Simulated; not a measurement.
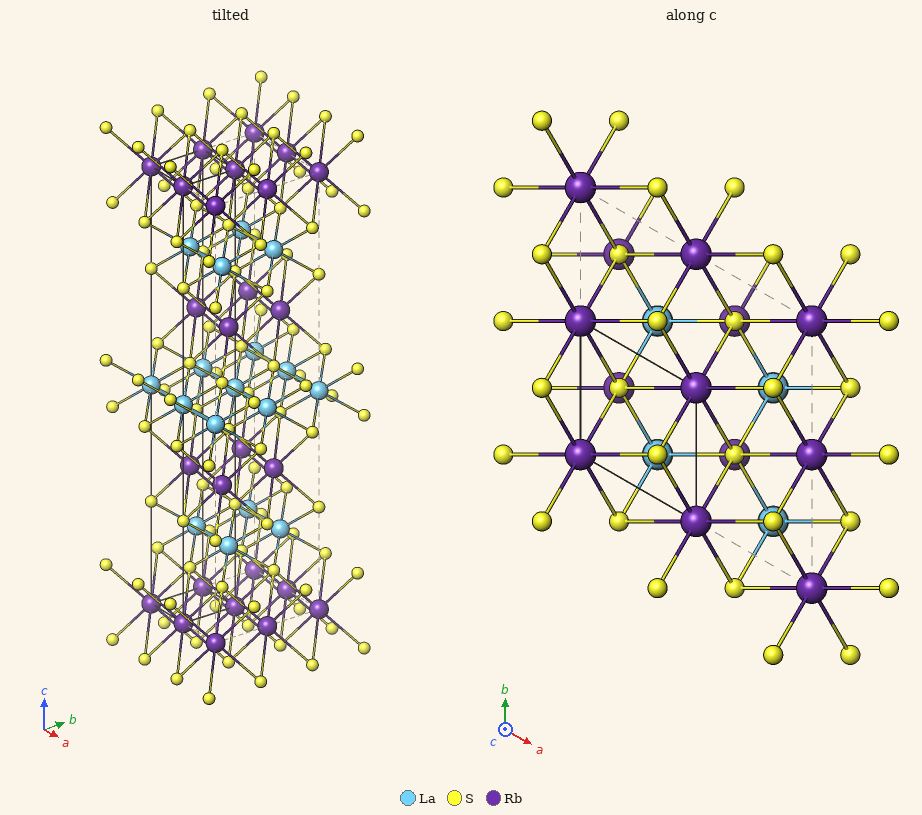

An orthographic ball-and-stick view of the structure, slightly off an axis and along the c axis. A block of 2×2×1 cells is shown, with one conventional unit cell in solid outline. A few atoms beyond the faces are included.

RbLaS₂, space group R-3m (No. 166), a = 4.35 Å, b = 4.35 Å, c = 23.20 Å, α = 90.00°, β = 90.00°, γ = 120.00°.

Method used: DFT, PAW plane waves, PBE, spin-orbit. It ran with a kinetic-energy cutoff of 420 eV, k-points about 0.24 Å⁻¹ apart, Fermi-Dirac smearing of 0.053 eV, no moments seeded, so the run stays non-magnetic, spinor wavefunctions.

**What does the calculation say: metal or gapped?**

A semiconductor at this level, with a gap of 2.64 eV on the k-mesh (the true edges may lie between mesh points, so the gap can be somewhat smaller).

**Would the cell expand or shrink if it could?**

The computed pressure is -1.0 GPa (stretched: it would shrink).

About the cell: it is a measured structure from the Crystallography Open Database, scaled to 103.6 % of the listed volume, and it is unrelaxed. It went into a calculation with the program.

Cost: the run behind this (4 atoms in its input) took 33 s of wall time on 2 threads (processor not recorded). The program was a development build.
